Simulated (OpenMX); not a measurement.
## Energy of TiB₂ along an even scaling of the cell

System: TiB₂ (3 atoms in the cell).
Method: Kohn-Sham DFT of a periodic cell, PBE, OpenMX 2013 PBE set, no spin polarisation (OpenMX 3.8.5).

The 7 runs differ only in the geometry, by an even scaling of the cell at fixed fractional positions. The structure derives from an entry of the Crystallography Open Database.

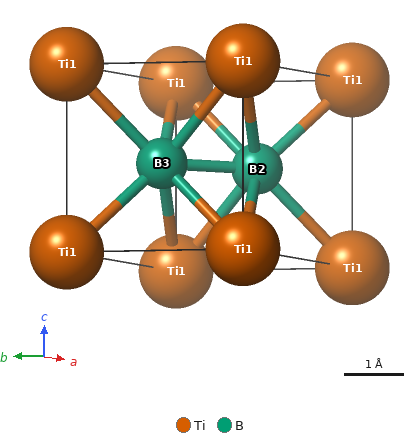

Figure 1. The structure of run 4 (ball-and-stick view of the cell of the calculation, seen at an oblique angle; atoms are numbered from 1 in the order of the input). An atom can appear more than once, as a periodic image.

**Input of run 4**
```
System.CurrrentDirectory             ./
System.Name                          TiB2
DATA.PATH                            ./DFT_DATA13
level.of.stdout                      1
level.of.fileout                     0
Species.Number                       2
<Definition.of.Atomic.Species
  Ti  Ti7.0-s2p2d1           Ti_PBE13
  B   B7.0-s2p2              B_PBE13
Definition.of.Atomic.Species>

Atoms.Number                         3
Atoms.SpeciesAndCoordinates.Unit     FRAC
<Atoms.SpeciesAndCoordinates
    1  Ti    0.0000000000    0.0000000000    0.0000000000   6.000  6.000
    2  B     0.6666666667    0.3333333333    0.5000000000   1.500  1.500
    3  B     0.3333333333    0.6666666667    0.5000000000   1.500  1.500
Atoms.SpeciesAndCoordinates>

Atoms.UnitVectors.Unit               Ang
<Atoms.UnitVectors
     3.0292000000    0.0000000000    0.0000000000
    -1.5146000000    2.6233641531    0.0000000000
     0.0000000000    0.0000000000    3.2284000000
Atoms.UnitVectors>

scf.XcType                           GGA-PBE
scf.SpinPolarization                 off
scf.ElectronicTemperature            580.226
scf.energycutoff                     400.0
scf.maxIter                          100
scf.EigenvalueSolver                 band
scf.Kgrid                            11 11 9
scf.Mixing.Type                      rmm-diisk
scf.Init.Mixing.Weight               0.05
scf.Min.Mixing.Weight                0.001
scf.Max.Mixing.Weight                0.3
scf.Mixing.History                   25
scf.Mixing.StartPulay                8
scf.criterion                        1.0e-8
scf.stress.tensor                    on
MD.Type                              nomd
Band.dispersion                      on
Band.Nkpath                          9
<Band.kpath
   10   0.000000  0.000000  0.000000    0.500000  0.000000  0.000000  G M
    6   0.500000  0.000000  0.000000    0.333333  0.333333  0.000000  M K
   12   0.333333  0.333333  0.000000    0.000000  0.000000  0.000000  K G
    8   0.000000  0.000000  0.000000    0.000000  0.000000  0.500000  G A
   10   0.000000  0.000000  0.500000    0.500000  0.000000  0.500000  A L
    6   0.500000  0.000000  0.500000    0.333333  0.333333  0.500000  L H
   12   0.333333  0.333333  0.500000    0.000000  0.000000  0.500000  H A
    8   0.500000  0.000000  0.500000    0.500000  0.000000  0.000000  L M
    8   0.333333  0.333333  0.000000    0.333333  0.333333  0.500000  K H
Band.kpath>
```

Command:
```bash
openmx TiB2.dat -nt 1 > TiB2.std
```

Run 5 has the same physical settings and fractional positions; its lattice vectors (Å) are:
```
   3.049262    0.000000    0.000000
  -1.524631    2.640738    0.000000
   0.000000    0.000000    3.249781
```

**Results, with one run withheld**

| run | volume per atom (Å³) | free energy per atom, from the lowest run given (meV) |
| --- | --- | --- |
| 1 | 8.039 | 26.70 |
| 2 | 8.210 | 11.40 |
| 3 | 8.381 | 2.68 |
| 4 | 8.552 | 0.00 |
| 5 | 8.723 | ? |
| 6 | 8.894 | 10.60 |
| 7 | 9.065 | 22.76 |

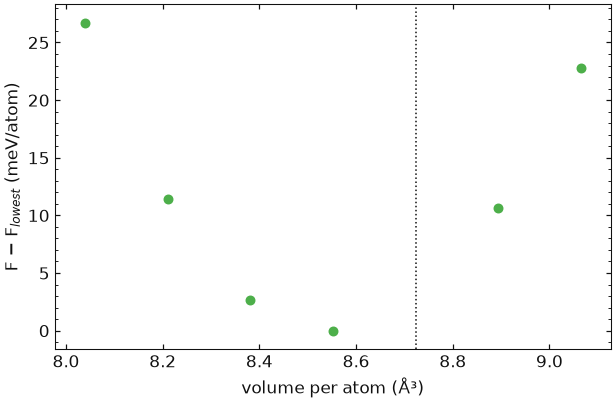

Figure 2. Free energy per atom of the runs given; the dotted line marks run 5.

What should run 5 give?

A cubic polynomial in V^(−2/3) (the Birch–Murnaghan form), fitted to the 6 runs given, misses them by at most 0.03 meV per atom. With x = V^(−2/3) − 0.23989 Å⁻², it reads F = 0.14968 + 360.78 x + 2.684e+05 x² − 12668 x³ (meV per atom). At run 5 it gives 2.83 meV per atom, and the run itself gives 2.85. The fit has its minimum at 8.547 Å³ per atom, where V d²F/dV² gives 256 GPa. Cell shape and fractional positions are held, so this is the stiffness under even scaling; the relaxed bulk modulus wasn't computed.

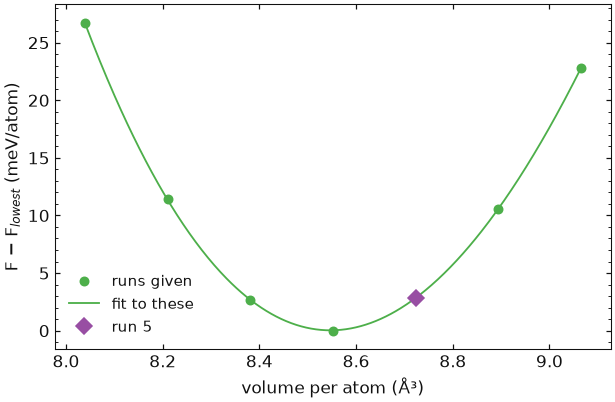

Figure 3. The fit and the withheld run.

**Some lines of the output (run 5)**
```
[...]
  Cell_Volume =    176.591805029957 (Bohr^3)
        Total energy (Hartree) at MD = 1
   kloop=0
   kloop=1
   kloop=544
```

Notes: With a small basis of atomic orbitals these values can differ much from converged plane-wave results.

Wall-clock times with 3 atoms in the input: PBE single point (6 runs), 2.1 to 2.7 min each; PBE band structure, 2.9 min. They ran on one thread of Intel Xeon 6975P-C (Granite Rapids). The times give a sense of scale, and aren't a controlled comparison. The hosts were shared with other jobs.
